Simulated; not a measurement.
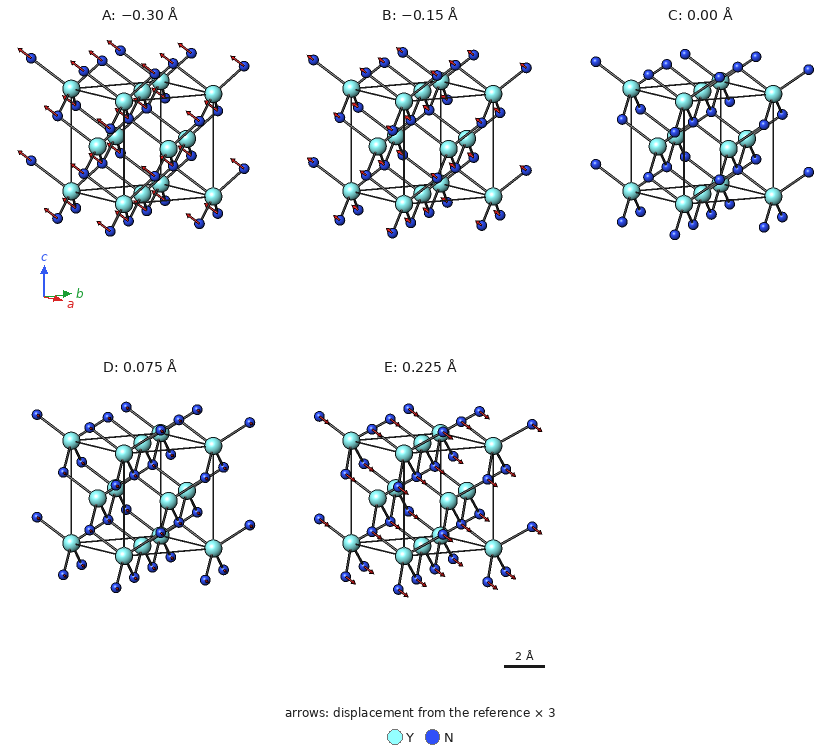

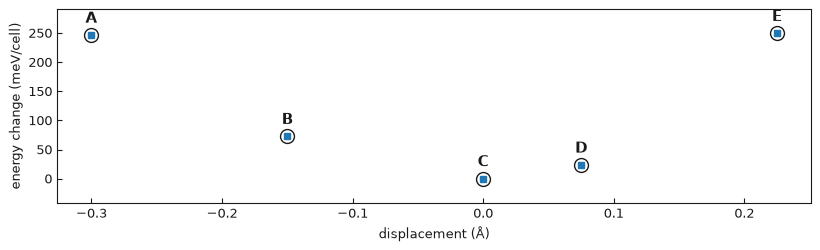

Energy scan for solid YN (F-43m), in which the whole N sublattice is shifted rigidly, towards the nearest copy of atom 1 (Y) at 2.293 Å, all else fixed. The lettered frames are marked on the plot. The picture is a ball-and-stick view of the conventional cell (4 times the calculation's cell), seen from a free direction. Red arrows: displacements from the reference. Lengths and directions refer to the drawn axes.

Theory: DFT LDA, scalar-relativistic, plane waves, PAW. (plane-wave cutoff 420 eV; k-point mesh 10 × 10 × 10; occupations gaussian; smearing width 0.05 eV; no spin polarisation). Energies (free energies at the smearing named) are counted from the cell as listed in its source, which wasn't relaxed.

Q: What does the scan show?

A: The lowest computed point lies at the displacement 0.00 Å (0.0 meV/cell). The end points stand at 246.3 meV/cell (−0.30 Å) and 249.2 meV/cell (0.225 Å). A fit over the points gives a curvature at zero of about 8 eV/Å² per cell. At the highest point the shortest interatomic distance is 2.07 Å, against 2.29 Å in the reference. The distortion takes the space group from F-43m to R3m.

Timing: 5 of the runs behind this (LDA single point; inputs of 2 atoms) took 2.5 to 4 s of wall time each (median 3.8 s), on one thread (processor not recorded). Launch command: `dft run input.yaml --threads 1 --pin off --max-ram 1228MiB --backend cpu --events-out ev --progress --plain --runs-dir out`. The program was a development build.
